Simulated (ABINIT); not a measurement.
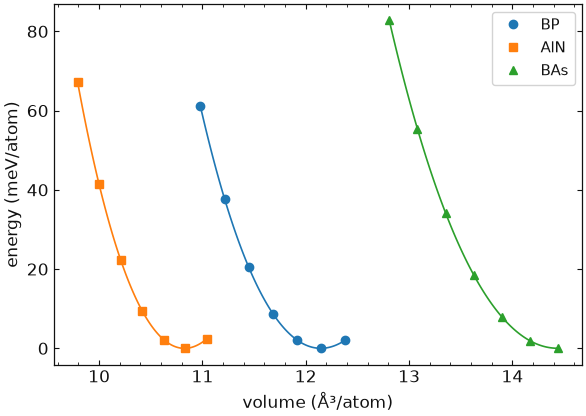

The figure shows the energy against volume, with one curve for each compound, for AlN, BAs and BP (all in space group F-43m (No. 216)).

Method: plane-wave DFT, no spin polarisation; energies at scaled volumes of the given cell, shape and fractions fixed, counted from the fit's minimum, third-order Birch-Murnaghan fit (ABINIT 10.8.3). Level: BLYP.

- k mesh: 10×10×10
- occupations: Fermi–Dirac
- smearing width: 0.05 eV
- potentials: JTH PAW PBE v2.0

Settings that differ: BP: wave cutoff 544 eV; AlN: wave cutoff 680 eV; BAs: wave cutoff 408 eV.

### Order the curves by fitted equilibrium volume, smallest first.

AlN 10.826, BP 12.146, BAs 14.439 Å³/atom.

### Order the curves by fitted bulk modulus, smallest first.

BAs 117.3, BP 148.8, AlN 184.1 GPa.

Note: the fit and the printed pressures may not fully agree, or the minimum may lie near the end of the range (BAs); pressures at fixed basis lie under the slope of the energies; the cutoff is too low for a sound stress, which is left out (AlN).

Time and hardware: 3 timed runs behind this (BLYP equation of state; inputs of 2 atoms) took 59 to 63 s of wall time each, on one thread of Arm Neoverse V1 or Arm Neoverse V2. Launch command: `abinit run.abi > log 2>&1`. The hosts were shared, so the times are rough.
